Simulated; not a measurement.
TiAl: geometry relaxation (part 1 of 2)

- system: TiAl (P-6m2, 2 atoms in the cell)
- method: DFT PBEsol, scalar-relativistic, plane waves, PAW, PAW set soft_1, no spin polarisation

The structure derives from a Materials Project entry. Figures and captions count atoms from 1; the log counts them from 0 in places.

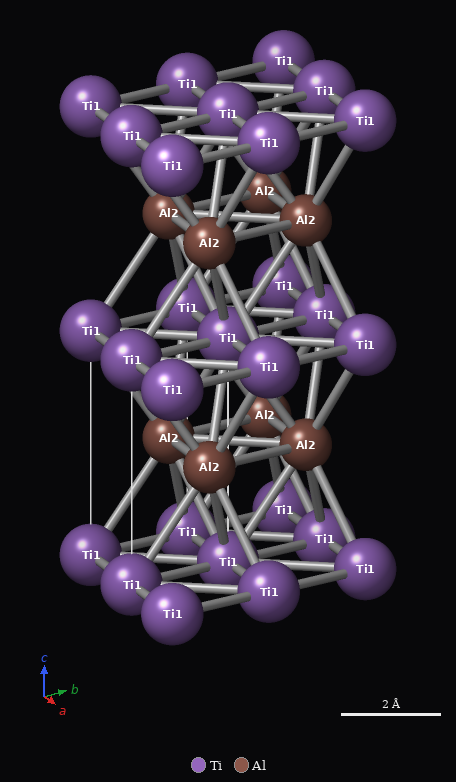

Fig. 1: The structure as given in the input (ball-and-stick view of the cell of the calculation, repeated 2 × 2 × 2, seen slightly off an axis; atoms are numbered from 1 in the order of the input). An atom can appear more than once, as a periodic image. Near neighbours in the periodic cell (some may lie outside the picture): Ti has 6 Al at 2.87 Å and 6 Ti at 2.87 Å; Al has 6 Al at 2.87 Å and 6 Ti at 2.87 Å.

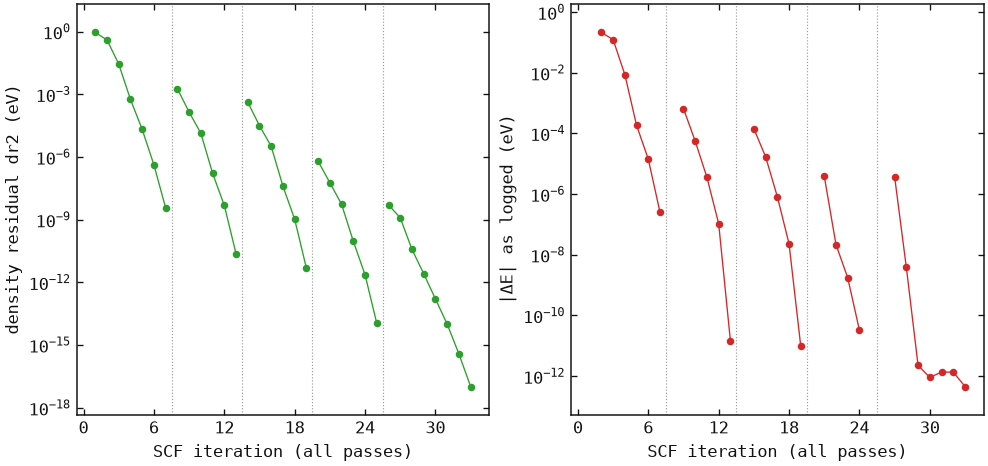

Fig. 2: Convergence of the self-consistent field: density residual dr2 and size of the energy change against the SCF iteration. The dotted lines part the SCF passes of the relaxation: geometry steps, rejected trials and re-solves on a re-selected basis. The 5 passes take 6 to 8 iterations each, 33 in all.

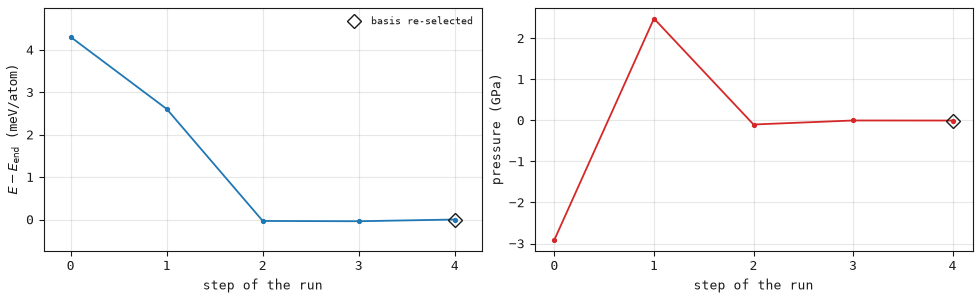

Fig. 3: Progress of the relaxation, step by step (the first geometry is step 0 here and step 1 in the log).

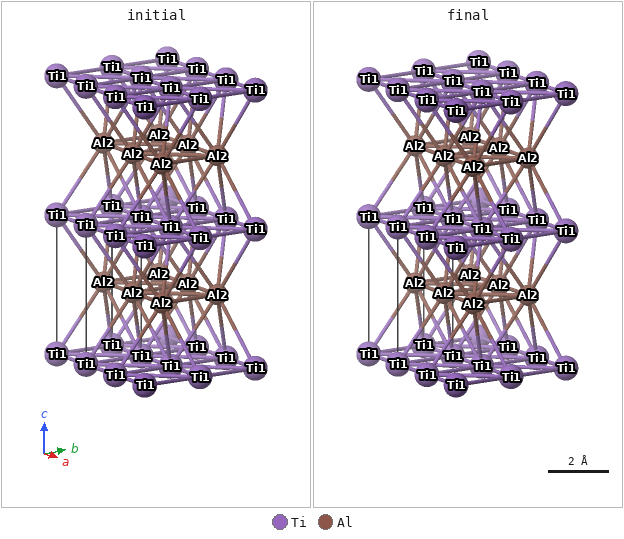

Fig. 4: Before (left) and after (right) the relaxation, at one scale (ball-and-stick view of the cell of the calculation, repeated 3 × 2 × 2, seen slightly off an axis). After 3 geometry steps the energy has fallen by 4.3 meV per atom. All forces vanish by symmetry, so only the cell relaxes. Pressure: −2.91 GPa at the start and 0.00 GPa at the end. No atom moves by more than 0.005 Å relative to the cell. The volume changes by −2.6 %, with a = b 2.867 → 2.848 Å (−0.7 %), c 4.678 → 4.619 Å (−1.3 %). Among the contacts that change: Ti1–Al2 2.866 → 2.835 Å, Ti1–Ti1 2.867 → 2.848 Å, Al2–Al2 2.867 → 2.848 Å. The space group stays P-6m2 (No. 187). A last SCF at the same geometry on a re-selected plane-wave basis shifts the energy by +0.0 meV per atom. (Atoms are counted from 1 in the order of the input.)

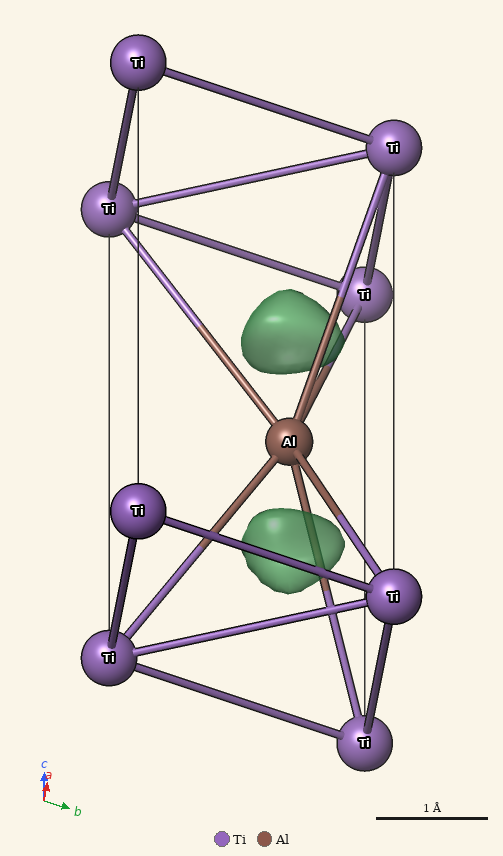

Fig. 5: Isosurface of the ELF at 0.75 (green), seen at an oblique angle. Core shells and regions of very low density are left out. Sticks mark near contacts. The outline is the cell set on symmetry axes. Values along some short contacts: Ti–Al (2.83 Å): the ELF is about 0.40 at the midpoint (metallic bonding. Ti–Ti (2.85 Å): the ELF is about 0.25 at the midpoint (no localised pair between them). The plotted fields are those of the smooth pseudo-waves, so they aren't physical inside the PAW spheres.

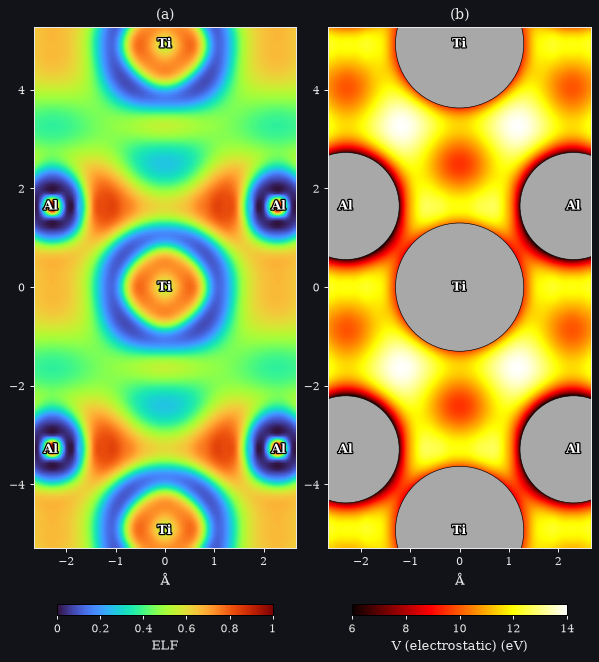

Fig. 6: (a) electron localisation function; (b) electrostatic potential (local pseudopotential plus Hartree) felt by an electron on the (110) plane of the conventional cell. Grey discs, where drawn, cover atomic cores. Atoms in the plane: Ti and Al. Ti–Al (2.83 Å): the ELF is about 0.40 at the midpoint (nearly free electrons, as in a simple metal). The ELF has a maximum of about 0.55 in the space between the atoms. The strong features right at Ti lie inside the PAW spheres (semicore, d or f shells) and say nothing about bonding. Outside the cores the potential energy rises away from the atoms and is highest about 2.0 Å from the nearest atoms; outside the discs it spans about 8 eV, and its zero is arbitrary.

The input and output of the run follow.

The input:
```yaml
crystal:
  lattice:
    - [2.8672622327, 0.0, 0.0]
    - [-1.4336311163, 2.4831219328, 0.0]
    - [0.0, 0.0, 4.678083]
  atoms:
    - { symbol: Ti, position: [0.0, 0.0, 0.0] }
    - { symbol: Al, position: [0.33333333, 0.66666667, 0.5] }
basis:
  ecutwfc: 520.0
kpoints:
  mp_grid: { grid: [18, 18, 10] }
hamiltonian:
  xc: pbesol
  pseudopotentials: { kind: paw, paw: { folder: soft_1 } }
scf:
  occupations: { method: gaussian, width: 0.1 }
output:
  forces: true
  stress: true
  eigenvalues: true
  write_density: true
  write_potential: true
  elf: true
  volumetric_format: npy
relax:
  adjacent_minimum: "off"
  f_tol: 0.005
  max_steps: 80
  cell: { stress_tol: 0.05 }
```

Command:
```bash
dft run input.yaml --threads 2 --pin off --max-ram 4096MiB --backend cpu --events-out ev --progress --plain --runs-dir out
```

The program's output:
```
Warning: [file] the record states the generating functional pbe (its physics header spells it `PBE`), which answers neither for hamiltonian.xc's functional nor for the pbesol family's — results may be inconsistent (PPs are generated against a specific XC)
Warning: [file] the record states the generating functional pbe (its physics header spells it `PBE`), which answers neither for hamiltonian.xc's functional nor for the pbesol family's — results may be inconsistent (PPs are generated against a specific XC)
Engine: dft, aarch64-unknown-linux-gnu
Pseudopotentials: kind: paw
Pseudopotential: Ti, paw, valence charge 12, recommended cutoff 420 eV (normal), [file]
Pseudopotential: Al, paw, valence charge 3, recommended cutoff 420 eV (normal), [file]
Functional definition: PBEsol
  exchange = pbesol_x
  correlation = pbesol_c
Crystal: 2 atoms, lattice volume = 33.307 Å³
Basis set: ecut = 520 eV, 917 PW (Γ), exchange–correlation on 48×48×72 points (8 copies of the dense FFT grid, shifted against one another)
Bands: 12, of which v1, the nominal top of the filled ones, is band 8 counted from 1 (7 counted from 0)
Symmetry: 12 space group operations
Space group: P-6m2 (ITA 187), of the structure as read, at distance tolerance 3.2e-5 Å
k-points: 222 of 3240 (time reversal used)
Non-local potential: Ti, projectors of the file, l = 0: 3, l = 1: 2, l = 2: 3, l = 3: 1
Non-local potential: Al, projectors of the file, l = 0: 2, l = 1: 2, l = 2: 1
PAW form: soft (Blöchl's): semilocal exchange-correlation on the pseudo side does not see the compensation charge
PAW frozen core: Ti, regenerated for the run's functional, and the local potential with it (the file was generated under x = pbe(κ = 0.804, μ = 0.2195149727645171), c = pbe(β = 0.06672455060314922))
PAW frozen core: Al, regenerated for the run's functional, and the local potential with it (the file was generated under x = pbe(κ = 0.804, μ = 0.2195149727645171), c = pbe(β = 0.06672455060314922))
PAW one-centre angular grid: Ti, 590 points (default); XC on 64 Gauss nodes
PAW one-centre angular grid: Al, 110 points (default); XC on 64 Gauss nodes
Initial density: superposition of atomic densities (chi_scale 0.1, normalization cell, long waves kept (reshape's long-wave potential 0.00 eV rms))
Initial wavefunctions: pseudopotential atomic-orbital guess
Functional: x = pbesol(κ = 0.804, μ = 0.12345679012345678), c = pbesol(β = 0.046)
SCF iter   1: F=—  HF=-2999.298419 eV  |F-HF|=—  |Δ(HF+E_count)|=         —  Δρ=4.40e-2  dr2=9.10e-1  ethr=3.10e-3  ⟨swp⟩=4.8  Hψ=13587  notcnv=0
preconditioner: auto → none  [metal: Δε(μ)=0.004 eV  Ē_g=5.260 eV  σ=0.100 eV  W_gap=0.02  n_scr=2 (ndim 8)  ℏωp=17.0 eV  f_vac=0.000  D(μ)=2.50/eV (n_scr^D=22)  sad-step TF]
SCF iter   2: F=—  HF=-2999.085337 eV  |F-HF|=—  |Δ(HF+E_count)|=   2.13e-1  Δρ=2.24e-2  dr2=4.00e-1  ethr=3.10e-3  ⟨swp⟩=2.2  Hψ=5459  notcnv=0  defer=58
SCF iter   3: F=—  HF=-2998.961836 eV  |F-HF|=—  |Δ(HF+E_count)|=   1.24e-1  Δρ=7.09e-3  dr2=2.81e-2  ethr=2.67e-3  ⟨swp⟩=2.0  Hψ=4313  notcnv=0  defer=58
SCF iter   4: F=—  HF=-2998.953128 eV  |F-HF|=—  |Δ(HF+E_count)|=   8.71e-3  Δρ=1.34e-3  dr2=5.68e-4  ethr=1.88e-4  ⟨swp⟩=2.3  Hψ=5933  notcnv=0  defer=57
SCF iter   5: F=—  HF=-2998.952943 eV  |F-HF|=—  |Δ(HF+E_count)|=   1.85e-4  Δρ=3.07e-4  dr2=2.09e-5  ethr=3.79e-6  ⟨swp⟩=2.3  Hψ=3447  notcnv=0  defer=57
SCF iter   6: F=—  HF=-2998.952929 eV  |F-HF|=—  |Δ(HF+E_count)|=   1.42e-5  Δρ=4.50e-5  dr2=4.21e-7  ethr=1.39e-7  ⟨swp⟩=2.3  Hψ=3457  notcnv=0  defer=57
SCF iter   7: F=-2998.952929 eV  HF=-2998.952929 eV  |F-HF|=2.59e-9  |Δ(HF+E_count)|=   2.50e-7  Δρ=2.98e-6  dr2=3.66e-9  ethr=6.67e-10  ⟨swp⟩=8.6  Hψ=16190  notcnv=0
SCF 1 converged in 7 iterations: F = -2998.952929 eV  dr2 = 3.66e-9
  greatest PAW one-centre occupation: 0.999 electrons in one spin orbital (limit 2), on the Ti atom at site 0 (counted from 0), in its partial waves of l = 0
relax step   1: F+E_penalty+E_count = -2998.95292895 eV  Δ(F+E_penalty+E_count) = +0.000e0 eV  max|allowed force component| = 3.932e-17 eV/Å  Δτ_max = 0.0000 Å  P = -2.906 GPa  Ω = 33.307 Å³  (7 SCF iters, dr2 threshold 1.00e-7 eV, accepted)
Crystal: 2 atoms, lattice volume = 31.777 Å³
Basis set: ecut = 520 eV, 845 PW (Γ), exchange–correlation on 48×48×72 points (8 copies of the dense FFT grid, shifted against one another)
Initial density: handed on by an earlier stage of this run
Initial wavefunctions: those handed on with the density
iter 1 solved again at ethr=1.24e-5 eV; its pass at ethr=3.10e-3 eV (dr2=1.86e-3 eV) is discarded
SCF iter   1: F=—  HF=-2998.957042 eV  |F-HF|=—  |Δ(HF+E_count)|=         —  Δρ=1.83e-3  dr2=1.86e-3  ethr=1.24e-5  ⟨swp⟩=1.0  Hψ=17070  notcnv=0
preconditioner: auto → none  [metal: Δε(μ)=0.006 eV  Ē_g=5.279 eV  σ=0.100 eV  W_gap=0.04  n_scr=2 (ndim 8)  ℏωp=17.4 eV  f_vac=0.000  D(μ)=2.52/eV (n_scr^D=34)]
SCF iter   2: F=—  HF=-2998.956382 eV  |F-HF|=—  |Δ(HF+E_count)|=   6.60e-4  Δρ=7.78e-4  dr2=1.41e-4  ethr=1.24e-5  ⟨swp⟩=2.0  Hψ=3347  notcnv=0
SCF iter   3: F=—  HF=-2998.956326 eV  |F-HF|=—  |Δ(HF+E_count)|=   5.56e-5  Δρ=2.19e-4  dr2=1.37e-5  ethr=9.37e-7  ⟨swp⟩=2.0  Hψ=3418  notcnv=0
SCF iter   4: F=—  HF=-2998.956323 eV  |F-HF|=—  |Δ(HF+E_count)|=   3.55e-6  Δρ=2.62e-5  dr2=1.68e-7  ethr=9.16e-8  ⟨swp⟩=2.0  Hψ=3390  notcnv=0
iter 5 did not close the SCF: its close was put off for the readings that it lacked (scf_convergence_deferred on its scf_iter line)
SCF iter   5: F=-2998.956323 eV  HF=-2998.956323 eV  |F-HF|=8.23e-10  |Δ(HF+E_count)|=   1.06e-7  Δρ=4.16e-6  dr2=4.84e-9  ethr=1.12e-9  ⟨swp⟩=2.0  Hψ=3361  notcnv=0
SCF iter   6: F=-2998.956323 eV  HF=-2998.956323 eV  |F-HF|=4.77e-11  |Δ(HF+E_count)|=  1.46e-11  Δρ=3.15e-7  dr2=2.38e-11  ethr=3.23e-11  ⟨swp⟩=4.4  Hψ=11515  notcnv=0
SCF 2 converged in 6 iterations: F = -2998.956323 eV  dr2 = 2.38e-11
relax step   2: F+E_penalty+E_count = -2998.95632267 eV  Δ(F+E_penalty+E_count) = -3.394e-3 eV  max|allowed force component| = 4.917e-17 eV/Å  Δτ_max = 0.0000 Å  P = +2.481 GPa  Ω = 31.777 Å³  energy of the carried Pulay correction = +1.520e-4 eV  (6 SCF iters, dr2 threshold 2.00e-7 eV, accepted)
```
